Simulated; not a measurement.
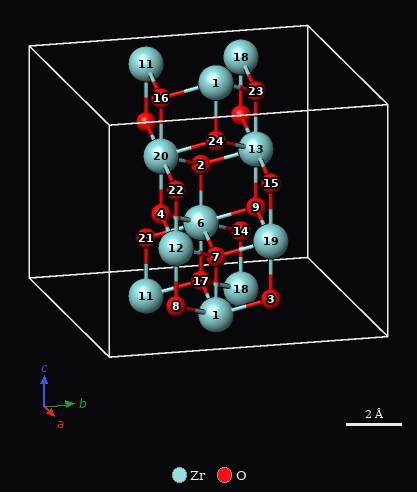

*The starting structure (ball-and-stick view of the cell of the calculation, with the vacuum cut short, seen slightly off an axis; atoms are numbered from 1 in the order of the input). An atom can appear more than once, as a periodic image.*

## Run report: ZrO2, geometry relaxation (part 1 of 4)

System: ZrO2 (24 atoms in the cell).
Method: DFT PBE, scalar-relativistic, plane waves, PAW, no spin polarisation.

The structure derives from an entry of the Crystallography Open Database. It belongs to a series of runs on one base structure; here: wire along [1 1 1], 24 atoms a period. Figures and captions count atoms from 1; the log counts them from 0 in places.

**Log**
```
Engine: dft, x86_64-unknown-linux-gnu
Pseudopotentials: kind: paw
Pseudopotential: Zr, paw, valence charge 12, recommended cutoff 420 eV (normal), Zr.paw
Pseudopotential: O, paw, valence charge 6, recommended cutoff 420 eV (normal), O.paw
Functional definition: PBE
  parameter kappa = 0.804
  parameter beta = 0.06672455060314922
  exchange = pbe_x(kappa = kappa, mu = beta*pi^2/3)
  correlation = pbe_c(beta = beta)
Crystal: 24 atoms, lattice volume = 1508.820 Å³
Basis set: ecut = 420 eV, 29499 PW (Γ), exchange–correlation on 180×180×120 points (8 copies of the dense FFT grid, shifted against one another)
Bands: 120, of which v1, the nominal top of the filled ones, is band 96 counted from 1 (95 counted from 0)
Symmetry: 4 space group operations
Space group: P2/m (ITA 10), of the structure as read, at distance tolerance 1.1e-4 Å
k-points: 3 of 4
Non-local potential: Zr, projectors of the file, l = 0: 3, l = 1: 2, l = 2: 2, l = 3: 2
Non-local potential: O, projectors of the file, l = 0: 2, l = 1: 2, l = 2: 1
PAW form: soft (Blöchl's): semilocal exchange-correlation on the pseudo side does not see the compensation charge
PAW one-centre angular grid: Zr, 590 points (default); XC on 64 Gauss nodes
PAW one-centre angular grid: O, 110 points (default); XC on 64 Gauss nodes
Initial density: superposition of atomic densities (neutral atoms: chi_scale 0, normalization atom), corrected by the library's trained network
Initial wavefunctions: pseudopotential atomic-orbital guess
Functional: x = pbe(κ = 0.804, μ = 0.2195149727645171), c = pbe(β = 0.06672455060314922)
SCF iter   1: F=—  HF=-42560.045717 eV  |F-HF|=—  |Δ(HF+E_count)|=         —  Δρ=3.95e-3  dr2=3.55e-1  ethr=1.77e-3  ⟨swp⟩=6.0  Hψ=1380  notcnv=0  defer=8
preconditioner: auto → Resta (q_TF=auto, 1.935 Å⁻¹)  ε∞=2.7  [insulator: Δε(μ)=0.604 eV  Ē_g=8.214 eV  σ=0.050 eV  W_gap=1.00  n_scr=178 (ndim 8)  ℏωp=10.8 eV  f_vac=0.700  D(μ)=0.00/eV (n_scr^D=0)  ε∞_Penn≈2.7  vacuum switching on, ρ_ref=4.9e-3 e/Å³]
SCF iter   2: F=—  HF=-42560.124924 eV  |F-HF|=—  |Δ(HF+E_count)|=   7.92e-2  Δρ=5.48e-3  dr2=7.69e-1  ethr=1.85e-4  ⟨swp⟩=2.0  Hψ=577  notcnv=0  defer=53
SCF iter   3: F=—  HF=-42560.055986 eV  |F-HF|=—  |Δ(HF+E_count)|=   6.89e-2  Δρ=1.69e-3  dr2=3.99e-2  ethr=1.85e-4  ⟨swp⟩=2.0  Hψ=461  notcnv=0  defer=53
SCF iter   4: F=—  HF=-42560.073761 eV  |F-HF|=—  |Δ(HF+E_count)|=   1.78e-2  Δρ=9.24e-4  dr2=1.56e-2  ethr=2.08e-5  ⟨swp⟩=2.0  Hψ=518  notcnv=0  defer=53
SCF iter   5: F=—  HF=-42560.074121 eV  |F-HF|=—  |Δ(HF+E_count)|=   3.61e-4  Δρ=3.02e-4  dr2=1.86e-3  ethr=8.14e-6  ⟨swp⟩=2.0  Hψ=499  notcnv=0  defer=53
SCF iter   6: F=—  HF=-42560.074538 eV  |F-HF|=—  |Δ(HF+E_count)|=   4.16e-4  Δρ=2.22e-4  dr2=8.04e-4  ethr=9.68e-7  ⟨swp⟩=2.0  Hψ=484  notcnv=0  defer=53
SCF iter   7: F=—  HF=-42560.074577 eV  |F-HF|=—  |Δ(HF+E_count)|=   3.89e-5  Δρ=9.63e-5  dr2=1.07e-4  ethr=4.19e-7  ⟨swp⟩=2.0  Hψ=451  notcnv=0  defer=53
SCF iter   8: F=—  HF=-42560.074630 eV  |F-HF|=—  |Δ(HF+E_count)|=   5.30e-5  Δρ=4.98e-5  dr2=3.75e-5  ethr=5.55e-8  ⟨swp⟩=2.7  Hψ=560  notcnv=0  defer=45
SCF iter   9: F=—  HF=-42560.075238 eV  |F-HF|=—  |Δ(HF+E_count)|=   6.08e-4  Δρ=1.91e-5  dr2=4.59e-6  ethr=1.95e-8  ⟨swp⟩=2.3  Hψ=570  notcnv=0  defer=45
SCF iter  10: F=—  HF=-42560.075242 eV  |F-HF|=—  |Δ(HF+E_count)|=   3.92e-6  Δρ=9.38e-6  dr2=1.39e-6  ethr=2.39e-9  ⟨swp⟩=2.0  Hψ=483  notcnv=0  defer=45
SCF iter  11: F=—  HF=-42560.075242 eV  |F-HF|=—  |Δ(HF+E_count)|=   5.84e-7  Δρ=6.78e-6  dr2=1.05e-6  ethr=7.26e-10  ⟨swp⟩=2.0  Hψ=483  notcnv=0  defer=45
SCF iter  12: F=—  HF=-42560.075242 eV  |F-HF|=—  |Δ(HF+E_count)|=   1.20e-7  Δρ=3.95e-6  dr2=2.82e-7  ethr=5.47e-10  ⟨swp⟩=2.0  Hψ=442  notcnv=0  defer=45
SCF iter  13: F=-42560.075242 eV  HF=-42560.075242 eV  |F-HF|=2.44e-8  |Δ(HF+E_count)|=   3.78e-9  Δρ=1.88e-6  dr2=5.87e-8  ethr=5.21e-11  ⟨swp⟩=20.0  Hψ=2670  notcnv=0
SCF 1 converged in 13 iterations: F = -42560.075242 eV  dr2 = 5.87e-8
  greatest PAW one-centre occupation: 0.995 electrons in one spin orbital (limit 2), on the Zr atom at site 19 (counted from 0), in its partial waves of l = 0
relax step   1: F+E_penalty+E_count = -42560.07524224 eV  Δ(F+E_penalty+E_count) = +0.000e0 eV  max|allowed force component| = 5.338e0 eV/Å  Δτ_max = 0.0000 Å  P = -4.845 GPa  Ω = 1508.820 Å³  fix = [a, b, alpha, beta, gamma]  reactions: a -3.741, b -1.965 GPa; beta -1.366 GPa/rad  (13 SCF iters, dr2 threshold 1.00e-7 eV, accepted)
Crystal: 24 atoms, lattice volume = 1470.088 Å³
Basis set: ecut = 420 eV, 28695 PW (Γ), exchange–correlation on 180×180×120 points (8 copies of the dense FFT grid, shifted against one another)
Initial density: handed on by an earlier stage of this run
Initial wavefunctions: those handed on with the density
iter 1 solved again at ethr=1.52e-3 eV; its pass at ethr=3.10e-3 eV (dr2=2.92e0 eV) is discarded
SCF iter   1: F=—  HF=-42569.904774 eV  |F-HF|=—  |Δ(HF+E_count)|=         —  Δρ=1.33e-2  dr2=2.92e0  ethr=1.52e-3  ⟨swp⟩=5.3  Hψ=2161  notcnv=0  defer=1
preconditioner: auto → Resta (q_TF=auto, 1.943 Å⁻¹)  ε∞=2.4  [insulator: Δε(μ)=1.652 eV  Ē_g=9.333 eV  σ=0.050 eV  W_gap=1.00  n_scr=178 (ndim 8)  ℏωp=11.0 eV  f_vac=0.714  D(μ)=0.00/eV (n_scr^D=0)  ε∞_Penn≈2.4  vacuum switching on, ρ_ref=6.3e-3 e/Å³]
SCF iter   2: F=—  HF=-42569.320259 eV  |F-HF|=—  |Δ(HF+E_count)|=   5.85e-1  Δρ=6.79e-3  dr2=5.44e-1  ethr=1.52e-3  ⟨swp⟩=2.7  Hψ=729  notcnv=0  defer=56
SCF iter   3: F=—  HF=-42569.294910 eV  |F-HF|=—  |Δ(HF+E_count)|=   2.53e-2  Δρ=4.03e-3  dr2=2.24e-1  ethr=2.84e-4  ⟨swp⟩=2.7  Hψ=486  notcnv=0  defer=58
SCF iter   4: F=—  HF=-42569.278565 eV  |F-HF|=—  |Δ(HF+E_count)|=   1.63e-2  Δρ=1.71e-3  dr2=4.23e-2  ethr=1.17e-4  ⟨swp⟩=2.0  Hψ=447  notcnv=0  defer=58
SCF iter   5: F=—  HF=-42569.276277 eV  |F-HF|=—  |Δ(HF+E_count)|=   2.29e-3  Δρ=6.29e-4  dr2=5.08e-3  ethr=2.20e-5  ⟨swp⟩=2.3  Hψ=535  notcnv=0  defer=58
SCF iter   6: F=—  HF=-42569.277152 eV  |F-HF|=—  |Δ(HF+E_count)|=   8.75e-4  Δρ=3.03e-4  dr2=1.37e-3  ethr=2.65e-6  ⟨swp⟩=2.0  Hψ=446  notcnv=0  defer=58
SCF iter   7: F=—  HF=-42569.277035 eV  |F-HF|=—  |Δ(HF+E_count)|=   1.16e-4  Δρ=8.68e-5  dr2=1.03e-4  ethr=7.12e-7  ⟨swp⟩=2.0  Hψ=472  notcnv=0  defer=58
SCF iter   8: F=—  HF=-42569.277062 eV  |F-HF|=—  |Δ(HF+E_count)|=   2.62e-5  Δρ=5.14e-5  dr2=3.23e-5  ethr=5.35e-8  ⟨swp⟩=2.0  Hψ=494  notcnv=0  defer=58
SCF iter   9: F=—  HF=-42569.277068 eV  |F-HF|=—  |Δ(HF+E_count)|=   6.90e-6  Δρ=1.70e-5  dr2=3.31e-6  ethr=1.68e-8  ⟨swp⟩=2.0  Hψ=434  notcnv=0  defer=58
SCF iter  10: F=-42569.277070 eV  HF=-42569.277071 eV  |F-HF|=6.38e-7  |Δ(HF+E_count)|=   2.42e-6  Δρ=9.03e-6  dr2=1.24e-6  ethr=1.25e-9  ⟨swp⟩=24.7  Hψ=3613  notcnv=0
SCF 2 converged in 10 iterations: F = -42569.277070 eV  dr2 = 1.24e-6
relax step   2: F+E_penalty+E_count = -42569.27707023 eV  Δ(F+E_penalty+E_count) = -9.202e0 eV  max|allowed force component| = 2.305e0 eV/Å  Δτ_max = 0.1946 Å  P = -2.060 GPa  Ω = 1470.088 Å³  energy of the carried Pulay correction = +3.122e-2 eV  fix = [a, b, alpha, beta, gamma]  reactions: a -1.566, b +0.080 GPa; beta -1.218 GPa/rad  (10 SCF iters, dr2 threshold 2.40e-6 eV, accepted)
[... from here on the SCF iterations and repeated set-up lines of each step are left out, up to the last step ...]
SCF 3 converged in 9 iterations: F = -42572.899647 eV  dr2 = 4.27e-7
relax step   3: F+E_penalty+E_count = -42572.89964705 eV  Δ(F+E_penalty+E_count) = -3.623e0 eV  max|allowed force component| = 1.512e0 eV/Å  Δτ_max = 0.1949 Å  P = +0.320 GPa  Ω = 1428.754 Å³  energy of the carried Pulay correction = +6.545e-2 eV  fix = [a, b, alpha, beta, gamma]  reactions: a +0.634, b +0.999 GPa; beta -0.459 GPa/rad  (9 SCF iters, dr2 threshold 2.40e-6 eV, accepted)
SCF 4 converged in 9 iterations: F = -42575.249301 eV  dr2 = 8.33e-7
relax step   4: F+E_penalty+E_count = -42575.24930138 eV  Δ(F+E_penalty+E_count) = -2.350e0 eV  max|allowed force component| = 9.162e-1 eV/Å  Δτ_max = 0.1962 Å  P = +0.073 GPa  Ω = 1405.348 Å³  energy of the carried Pulay correction = +8.526e-2 eV  fix = [a, b, alpha, beta, gamma]  reactions: a +0.172, b +0.799 GPa; beta -0.194 GPa/rad  (9 SCF iters, dr2 threshold 2.40e-6 eV, accepted)
SCF 5 converged in 9 iterations: F = -42576.253250 eV  dr2 = 1.43e-7
relax step   5: F+E_penalty+E_count = -42576.25325034 eV  Δ(F+E_penalty+E_count) = -1.004e0 eV  max|allowed force component| = 6.485e-1 eV/Å  Δτ_max = 0.1952 Å  P = +0.116 GPa  Ω = 1387.449 Å³  energy of the carried Pulay correction = +1.006e-1 eV  fix = [a, b, alpha, beta, gamma]  reactions: a +0.375, b +0.536 GPa; beta -0.249 GPa/rad  (9 SCF iters, dr2 threshold 2.40e-6 eV, accepted)
SCF 6 converged in 9 iterations: F = -42576.506511 eV  dr2 = 1.54e-7
relax step   6: F+E_penalty+E_count = -42576.50651072 eV  Δ(F+E_penalty+E_count) = -2.533e-1 eV  max|allowed force component| = 6.486e-1 eV/Å  Δτ_max = 0.1801 Å  P = +0.100 GPa  Ω = 1360.780 Å³  energy of the carried Pulay correction = +1.239e-1 eV  fix = [a, b, alpha, beta, gamma]  reactions: a +0.084, b +0.073 GPa; beta +0.342 GPa/rad  (9 SCF iters, dr2 threshold 2.40e-6 eV, accepted)
SCF 7 converged in 7 iterations: F = -42576.602039 eV  dr2 = 1.19e-6
relax step   7: F+E_penalty+E_count = -42576.60203885 eV  Δ(F+E_penalty+E_count) = -9.553e-2 eV  max|allowed force component| = 3.399e-1 eV/Å  Δτ_max = 0.0574 Å  P = -0.078 GPa  Ω = 1361.271 Å³  energy of the carried Pulay correction = +1.235e-1 eV  fix = [a, b, alpha, beta, gamma]  reactions: a -0.111, b +0.003 GPa; beta -0.033 GPa/rad  (7 SCF iters, dr2 threshold 2.40e-6 eV, accepted)
SCF 8 converged in 7 iterations: F = -42576.618648 eV  dr2 = 1.98e-6
relax step   8: F+E_penalty+E_count = -42576.61864790 eV  Δ(F+E_penalty+E_count) = -1.661e-2 eV  max|allowed force component| = 1.771e-1 eV/Å  Δτ_max = 0.0784 Å  P = +0.014 GPa  Ω = 1370.029 Å³  energy of the carried Pulay correction = +1.158e-1 eV  fix = [a, b, alpha, beta, gamma]  reactions: a +0.010, b +0.078 GPa; beta -0.040 GPa/rad  (7 SCF iters, dr2 threshold 2.40e-6 eV, accepted)
SCF 9 converged in 7 iterations: F = -42576.622778 eV  dr2 = 3.43e-7
relax step   9: F+E_penalty+E_count = -42576.62277809 eV  Δ(F+E_penalty+E_count) = -4.130e-3 eV  max|allowed force component| = 1.360e-1 eV/Å  Δτ_max = 0.0220 Å  P = +0.071 GPa  Ω = 1374.616 Å³  energy of the carried Pulay correction = +1.118e-1 eV  fix = [a, b, alpha, beta, gamma]  reactions: a +0.084, b +0.088 GPa; beta +0.025 GPa/rad  (7 SCF iters, dr2 threshold 1.96e-6 eV, accepted)
SCF 10 converged in 9 iterations: F = -42576.600283 eV  dr2 = 3.56e-8
relax step  10: F+E_penalty+E_count = -42576.60028307 eV  Δ(F+E_penalty+E_count) = +2.250e-2 eV  max|allowed force component| = 2.403e-1 eV/Å  Δτ_max = 0.0886 Å  P = +0.054 GPa  Ω = 1384.009 Å³  energy of the carried Pulay correction = +1.036e-1 eV  fix = [a, b, alpha, beta, gamma]  (9 SCF iters, dr2 threshold 1.16e-6 eV, rejected (line search))
SCF 11 converged in 14 iterations: F = -42576.625442 eV  dr2 = 3.56e-12
relax step  11: F+E_penalty+E_count = -42576.62544225 eV  Δ(F+E_penalty+E_count) = -2.664e-3 eV  max|allowed force component| = 4.458e-2 eV/Å  Δτ_max = 0.0391 Å  P = +0.019 GPa  Ω = 1378.841 Å³  energy of the carried Pulay correction = +1.081e-1 eV  fix = [a, b, alpha, beta, gamma]  reactions: a +0.012, b +0.045 GPa; beta +0.010 GPa/rad  (14 SCF iters, accepted)
SCF 12 converged in 7 iterations: F = -42576.624142 eV  dr2 = 4.68e-8
relax step  12: F+E_penalty+E_count = -42576.62414152 eV  Δ(F+E_penalty+E_count) = +1.301e-3 eV  max|allowed force component| = 2.119e-2 eV/Å  Δτ_max = 0.0100 Å  P = +0.028 GPa  Ω = 1380.702 Å³  energy of the carried Pulay correction = +1.065e-1 eV  fix = [a, b, alpha, beta, gamma]  reactions: a +0.042, b +0.058 GPa; beta +0.003 GPa/rad  (7 SCF iters, dr2 threshold 1.24e-7 eV, accepted)
SCF 13 converged in 7 iterations: F = -42576.624588 eV  dr2 = 7.37e-9
relax step  13: F+E_penalty+E_count = -42576.62458756 eV  Δ(F+E_penalty+E_count) = -4.460e-4 eV  max|allowed force component| = 4.005e-3 eV/Å  Δτ_max = 0.0030 Å  P = +0.034 GPa  Ω = 1380.382 Å³  energy of the carried Pulay correction = +1.068e-1 eV  fix = [a, b, alpha, beta, gamma]  reactions: a +0.046, b +0.056 GPa; beta -0.001 GPa/rad  (7 SCF iters, dr2 threshold 2.81e-8 eV, accepted)
SCF 14 converged in 9 iterations: F = -42576.572410 eV  dr2 = 1.09e-11
relax step  14: F+E_penalty+E_count = -42576.57241037 eV  Δ(F+E_penalty+E_count) = +5.218e-2 eV  max|allowed force component| = 4.356e-3 eV/Å  Δτ_max = 0.0000 Å  P = -0.032 GPa  Ω = 1380.382 Å³  fix = [a, b, alpha, beta, gamma]  reactions: a +0.006, b +0.009 GPa; beta -0.001 GPa/rad  stress off target by 1.10e-1 GPa on what of the cell is left free  SCF on the basis re-selected at this cell (its energy is not comparable with the rows above)  (9 SCF iters)
SCF 15 converged in 9 iterations: F = -42576.581272 eV  dr2 = 4.91e-9
relax step  15: F+E_penalty+E_count = -42576.58127152 eV  Δ(F+E_penalty+E_count) = -8.861e-3 eV  max|allowed force component| = 2.280e-2 eV/Å  Δτ_max = 0.0219 Å  P = +0.010 GPa  Ω = 1373.405 Å³  energy of the carried Pulay correction = +6.471e-3 eV  fix = [a, b, alpha, beta, gamma]  reactions: a +0.001, b +0.026 GPa; beta +0.011 GPa/rad  (9 SCF iters, dr2 threshold 3.00e-8 eV, accepted)
SCF 16 converged in 7 iterations: F = -42576.581905 eV  dr2 = 1.30e-8
relax step  16: F+E_penalty+E_count = -42576.58190473 eV  Δ(F+E_penalty+E_count) = -6.332e-4 eV  max|allowed force component| = 2.255e-2 eV/Å  Δτ_max = 0.0038 Å  P = -0.002 GPa  Ω = 1372.884 Å³  energy of the carried Pulay correction = +6.952e-3 eV  fix = [a, b, alpha, beta, gamma]  reactions: a -0.001, b +0.004 GPa; beta -0.011 GPa/rad  (7 SCF iters, dr2 threshold 3.25e-8 eV, accepted)
SCF 17 converged in 7 iterations: F = -42576.581882 eV  dr2 = 1.75e-9
relax step  17: F+E_penalty+E_count = -42576.58188174 eV  Δ(F+E_penalty+E_count) = +2.300e-5 eV  max|allowed force component| = 4.597e-3 eV/Å  Δτ_max = 0.0016 Å  P = +0.005 GPa  Ω = 1372.986 Å³  energy of the carried Pulay correction = +6.857e-3 eV  fix = [a, b, alpha, beta, gamma]  reactions: a +0.003, b +0.013 GPa; beta +0.001 GPa/rad  (7 SCF iters, dr2 threshold 3.18e-8 eV, accepted)
Basis set: ecut = 420 eV, 26797 PW (Γ), exchange–correlation on 180×180×108 points (8 copies of the dense FFT grid, shifted against one another)
iter 1 solved again at ethr=1.87e-7 eV; its pass at ethr=3.10e-3 eV (dr2=3.58e-4 eV) is discarded
SCF iter   1: F=—  HF=-42576.573770 eV  |F-HF|=—  |Δ(HF+E_count)|=         —  Δρ=3.05e-5  dr2=1.84e-6  ethr=1.87e-7  ⟨swp⟩=4.0  Hψ=2825  notcnv=0
preconditioner: auto → Resta (q_TF=auto, 1.966 Å⁻¹)  ε∞=2.3  [insulator: Δε(μ)=3.400 eV  Ē_g=10.073 eV  σ=0.050 eV  W_gap=1.00  n_scr=184 (ndim 8)  ℏωp=11.3 eV  f_vac=0.706  D(μ)=0.00/eV (n_scr^D=0)  ε∞_Penn≈2.3  vacuum switching on, ρ_ref=7.4e-3 e/Å³]
SCF iter   2: F=—  HF=-42576.574128 eV  |F-HF|=—  |Δ(HF+E_count)|=   3.58e-4  Δρ=1.54e-5  dr2=9.83e-7  ethr=9.56e-10  ⟨swp⟩=2.7  Hψ=644  notcnv=0
SCF iter   3: F=—  HF=-42576.574129 eV  |F-HF|=—  |Δ(HF+E_count)|=   7.83e-7  Δρ=8.72e-6  dr2=4.03e-7  ethr=5.12e-10  ⟨swp⟩=2.0  Hψ=552  notcnv=0
SCF iter   4: F=—  HF=-42576.574129 eV  |F-HF|=—  |Δ(HF+E_count)|=   1.73e-7  Δρ=1.25e-6  dr2=1.47e-8  ethr=2.10e-10  ⟨swp⟩=2.0  Hψ=540  notcnv=0
SCF iter   5: F=—  HF=-42576.574129 eV  |F-HF|=—  |Δ(HF+E_count)|=   1.25e-9  Δρ=5.19e-7  dr2=2.30e-9  ethr=7.64e-12  ⟨swp⟩=2.0  Hψ=552  notcnv=0
SCF iter   6: F=—  HF=-42576.574129 eV  |F-HF|=—  |Δ(HF+E_count)|=  5.09e-10  Δρ=2.14e-7  dr2=2.58e-10  ethr=1.20e-12  ⟨swp⟩=2.0  Hψ=504  notcnv=0
SCF iter   7: F=-42576.574129 eV  HF=-42576.574129 eV  |F-HF|=5.82e-11  |Δ(HF+E_count)|=  1.60e-10  Δρ=9.31e-8  dr2=7.77e-11  ethr=1.00e-12  ⟨swp⟩=12.0  Hψ=1801  notcnv=0
SCF 18 converged in 7 iterations: F = -42576.574129 eV  dr2 = 7.77e-11
relax step  18: F+E_penalty+E_count = -42576.57412873 eV  Δ(F+E_penalty+E_count) = +7.753e-3 eV  max|allowed force component| = 4.321e-3 eV/Å  Δτ_max = 0.0000 Å  P = -0.001 GPa  Ω = 1372.986 Å³  fix = [a, b, alpha, beta, gamma]  reactions: a +0.001, b +0.010 GPa; beta +0.002 GPa/rad  stress off target by 1.48e-2 GPa on what of the cell is left free  SCF on the basis re-selected at this cell (its energy is not comparable with the rows above)  (7 SCF iters)
```

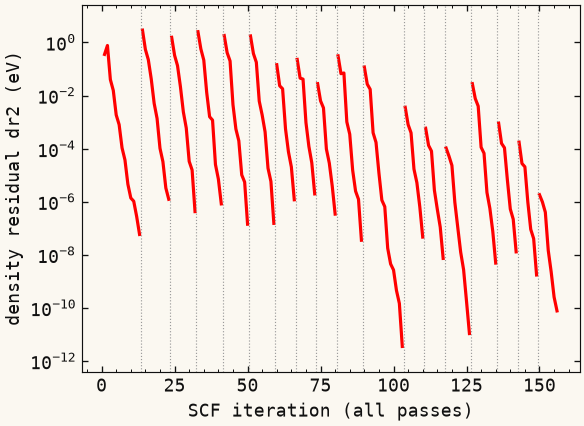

*Convergence of the self-consistent field: density residual dr2 against the SCF iteration. The dotted lines part the SCF passes of the relaxation: geometry steps, rejected trials and re-solves on a re-selected basis.*

The 18 passes take 7 to 14 iterations each, 156 in all.

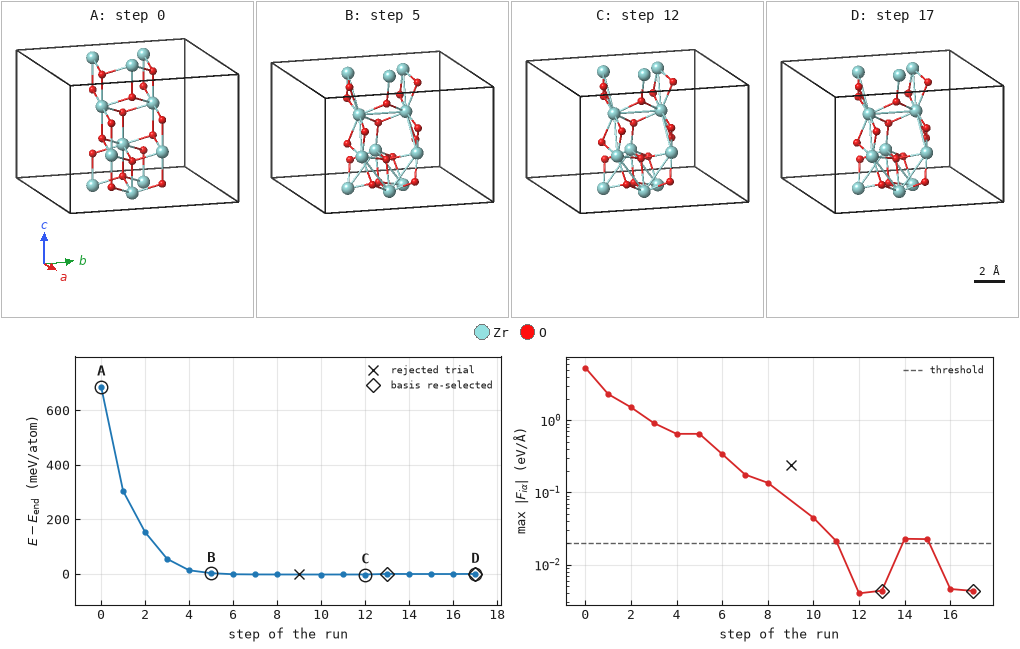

*Frames of the relaxation (ball-and-stick view of the cell of the calculation, with the vacuum cut short, seen slightly off an axis) above the curves, on which the letters mark them (the first geometry is step 0 here and step 1 in the log).*

Cost: the PBE cell relaxation behind this (24 atoms in its input) took 13 min of wall time on 4 threads of AMD EPYC (Zen 3), with a peak memory of 2.9 GiB. Command: `dft run input.yaml --threads 4 --pin off --max-ram 11264MiB --backend cpu --events-out ev --progress --plain --runs-dir out`. The host was shared with other jobs. The program was a development build.
